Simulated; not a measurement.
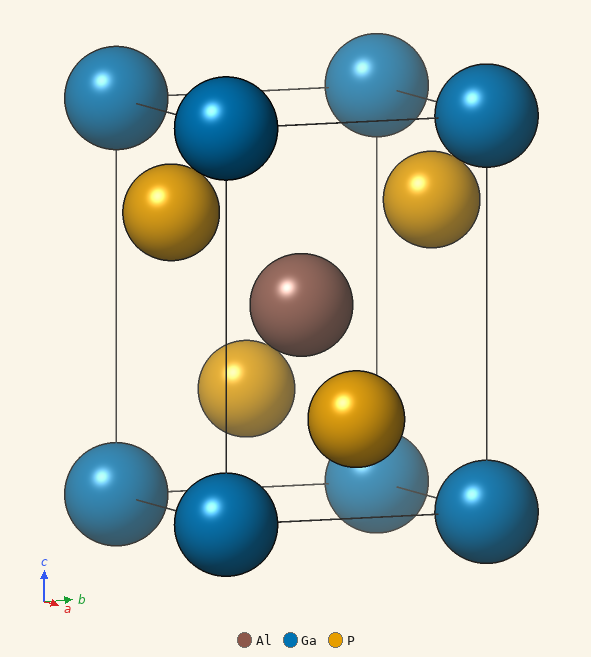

View slightly off an axis, drawn as a spheres-only model. One conventional unit cell is outlined, and atoms on its boundary appear in each equivalent place.

AlGaP2, space group P-4m2 (No. 115), a = 3.868 Å, b = 3.868 Å, c = 5.459 Å, α = 90.00°, β = 90.00°, γ = 90.00°. The cell started as a structure listed in the Materials Project. Earlier steps of the study may have refined or changed the cell and positions. A calculation with the program used it as input.

This one geometry was computed with an electronic-structure code (DFT, plane waves, PAW) at six levels of theory: PBE, HSE06, PBE0, LDA, PBE with spin-orbit coupling and r2SCAN. It was relaxed beforehand with r2SCAN.

Question: Which level gives the highest pressure at this volume, and what does that say about its equilibrium volume?

Answer: Highest: PBE (1.9 GPa) and PBE with spin-orbit coupling (1.9 GPa), which points to the largest equilibrium volume. Lowest, with the smallest volume: LDA (-2.4 GPa). Levels within 0.5 GPa of each other can't be told apart.

Question: How does the band gap change with the level of theory?

Answer: LDA: a gap of 1.46 eV, indirect; PBE with spin-orbit coupling: a gap of 1.58 eV, indirect; PBE: a gap of 1.61 eV, indirect; r2SCAN: a gap of 1.89 eV, indirect; HSE06: a gap of 2.29 eV, indirect; PBE0: a gap of 2.97 eV, indirect.

Question: Collect the results in a table.

Answer:
| level | cutoff (eV) | k-mesh of the run's cell | gap (eV) | pressure (GPa) |
| --- | --- | --- | --- | --- |
| PBE | 420 | 6×6×6 | 1.61 | 1.9 |
| HSE06 | 420 | 4×4×4 | 2.29 | 0.4 |
| PBE0 | 420 | 4×4×4 | 2.97 | 0.2 |
| LDA | 420 | 6×6×6 | 1.46 | -2.4 |
| PBE with spin-orbit coupling | 420 | 6×6×6 | 1.58 | 1.9 |
| r2SCAN | 500 | 6×6×6 | 1.89 | 0.0 |

Gaps are taken on the k-mesh, the band path or extra points of each run.

Timing: 6 timed runs behind this (inputs of 4 atoms) took 9.3 s to 3.4 min of wall time each (median 33 s), on 2 threads of Intel Xeon Platinum 8488C (Sapphire Rapids). Of these: LDA single point, 9.3 s; PBE band structure, 14 s; r2SCAN single point, 20 s; PBE0 single point, 3.2 min; HSE06 single point, 3.4 min. Launch command: `dft run input.yaml --threads 2 --pin off --max-ram 2211MiB --backend cpu --events-out ev --progress --plain --runs-dir out`. This isn't a like-for-like benchmark. The hosts were shared, so the times are rough. The program was a development build.
